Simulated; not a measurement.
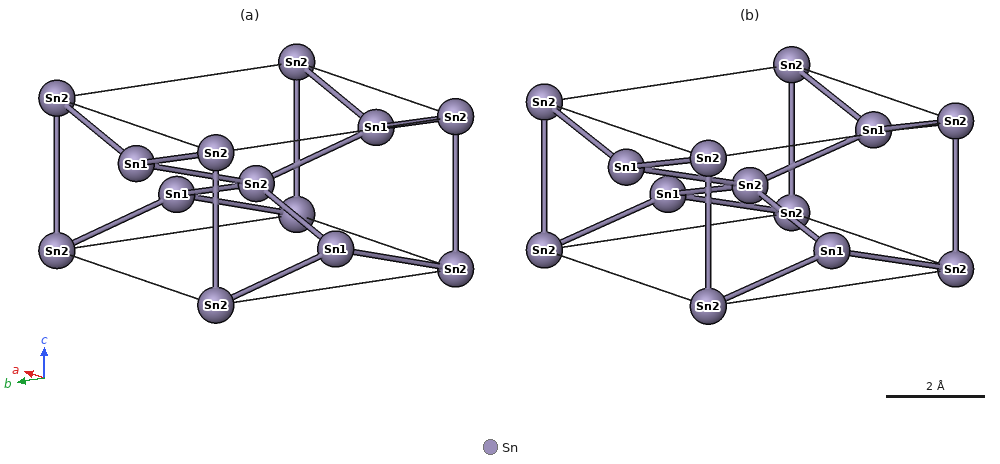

Left: a symmetric starting cell of Sn. Right: the same structure after one change, at the same scale. Style: ball-and-stick. Shown: the conventional cell (2 times the calculation's cell), from a free direction. Lengths and directions refer to the drawn axes.

Level of theory: DFT PBEsol, scalar-relativistic, plane waves, PAW. (plane-wave cutoff 420 eV; k-point mesh 14 × 14 × 14; occupations gaussian; smearing width 0.1 eV; no spin polarisation)

Q: Which change leads from the left to the right?

A: The cell is strained by −2.9 % along c and +3.1 % across it (volume +3.3 %), the atoms keeping their fractional coordinates. No relaxation follows. The starting cell wasn't computed here and needn't be at equilibrium, so the pressure needn't be due to the change alone.

Q: How do the computed properties respond?

A: The pressure is −2.7 GPa (not all of it need come from the change, since the unchanged cell can be under pressure at this level too). The principal stresses (compression positive) are −1.0 GPa along c and −3.6 GPa across it. All forces vanish by symmetry. Some distances before and after: Sn–Sn 3.199 → 3.107 Å, Sn–Sn 3.047 → 3.130 Å. The space group stays I4_1/amd (No. 141).

The PBEsol single point behind this (2 atoms in its input) took 10 s on one thread (processor not recorded). The program was a development build.
